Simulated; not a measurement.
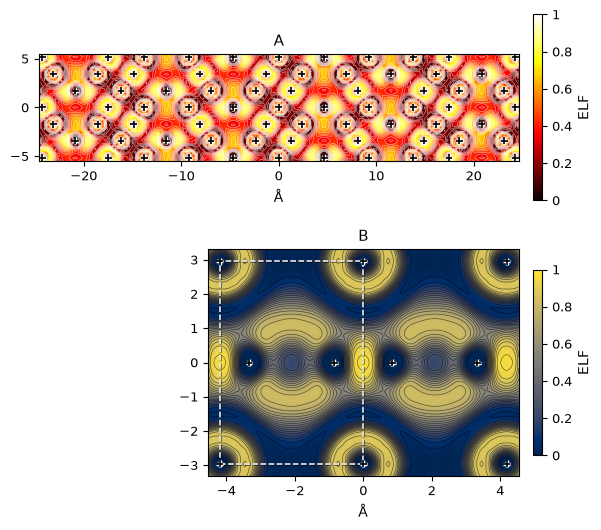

The ELF of 2 systems, each on a plane through atoms (crosses mark nuclei in the plane).

These are results of DFT r2SCAN, scalar-relativistic, plane waves, PAW, not measurements.

System 1: SrB$_{6}$, the (11̄0) plane of the conventional cell. Space group Pm-3m.

```cif
data_structure
_symmetry_space_group_name_H-M 'P 1'
_symmetry_Int_Tables_number 1
_cell_length_a 4.1886
_cell_length_b 4.1886
_cell_length_c 4.1886
_cell_angle_alpha 90.000
_cell_angle_beta 90.000
_cell_angle_gamma 90.000
_cell_volume 73.49
loop_
_atom_site_label
_atom_site_type_symbol
_atom_site_fract_x
_atom_site_fract_y
_atom_site_fract_z
_atom_site_occupancy
Sr1 Sr 0.00000 0.00000 0.00000 1
B1 B 0.50000 0.50000 0.20341 1
B2 B 0.50000 0.50000 0.79659 1
B3 B 0.20341 0.50000 0.50000 1
B4 B 0.79659 0.50000 0.50000 1
B5 B 0.50000 0.20341 0.50000 1
B6 B 0.50000 0.79659 0.50000 1
```

System 2: Ti$_{5}$Al$_{2}$C$_{3}$, the (110) plane of the conventional cell. Space group R-3m; a structure from a database of computed crystals, not necessarily the ambient phase; changed on purpose from its base cell (strain -0.030 along x and y, +0.000 along z, atoms carried along); not relaxed (largest force 0.5 eV/Å); computed pressure about 13 GPa in this cell; computed without spin polarisation.

```yaml
crystal:
  lattice:
    - [2.97175, 0.00000, 0.00000]
    - [-1.48587, 2.57361, 0.00000]
    - [0.00000, 0.00000, 48.51970]
  atoms:
    - { symbol: Ti, position: [0.33333, 0.66667, 0.16667] }
    - { symbol: Ti, position: [0.00000, 0.00000, 0.50000] }
    - { symbol: Ti, position: [0.66667, 0.33333, 0.83333] }
    - { symbol: Ti, position: [0.66667, 0.33333, 0.11784] }
    - { symbol: Ti, position: [0.33333, 0.66667, 0.45117] }
    - { symbol: Ti, position: [0.00000, 0.00000, 0.78450] }
    - { symbol: Ti, position: [0.66667, 0.33333, 0.02360] }
    - { symbol: Ti, position: [0.33333, 0.66667, 0.35693] }
    - { symbol: Ti, position: [0.00000, 0.00000, 0.69026] }
    - { symbol: Ti, position: [0.00000, 0.00000, 0.30974] }
    - { symbol: Ti, position: [0.66667, 0.33333, 0.64307] }
    - { symbol: Ti, position: [0.33333, 0.66667, 0.97640] }
    - { symbol: Ti, position: [0.00000, 0.00000, 0.21550] }
    - { symbol: Ti, position: [0.66667, 0.33333, 0.54883] }
    - { symbol: Ti, position: [0.33333, 0.66667, 0.88216] }
    - { symbol: Al, position: [0.33333, 0.66667, 0.26281] }
    - { symbol: Al, position: [0.00000, 0.00000, 0.59614] }
    - { symbol: Al, position: [0.66667, 0.33333, 0.92947] }
    - { symbol: Al, position: [0.33333, 0.66667, 0.07053] }
    - { symbol: Al, position: [0.00000, 0.00000, 0.40386] }
    - { symbol: Al, position: [0.66667, 0.33333, 0.73719] }
    - { symbol: C, position: [0.66667, 0.33333, 0.19335] }
    - { symbol: C, position: [0.33333, 0.66667, 0.52668] }
    - { symbol: C, position: [0.00000, 0.00000, 0.86001] }
    - { symbol: C, position: [0.00000, 0.00000, 0.13999] }
    - { symbol: C, position: [0.66667, 0.33333, 0.47332] }
    - { symbol: C, position: [0.33333, 0.66667, 0.80665] }
    - { symbol: C, position: [0.00000, 0.00000, 0.00000] }
    - { symbol: C, position: [0.66667, 0.33333, 0.33333] }
    - { symbol: C, position: [0.33333, 0.66667, 0.66667] }
```

Which map belongs to which system?

Panel A is system 2, Ti$_{5}$Al$_{2}$C$_{3}$: the plane holds Ti, Al and C. Ti–C (2.02 Å): the ELF peaks at about 0.75 in the valence shell of C, 0.7 Å from its nucleus, and is about 0.30 at the midpoint. Panel B is system 1, SrB$_{6}$: the plane holds Sr and B. B–B (1.70 Å): the ELF peaks at about 0.95 between the atoms.

Wall times: r2SCAN cell relaxation (7 atoms), 13 s on 2 threads of Arm Neoverse V2; r2SCAN single point (10 atoms), 45 s on 2 threads of Intel Xeon 6975P-C (Granite Rapids). Launch command: `dft run input.yaml --threads 2 --pin off --max-ram 5120MiB --backend cpu --events-out ev --progress --plain --runs-dir out`. Each time covers all that its run computed. The hosts were shared with other jobs. The program was a development build.
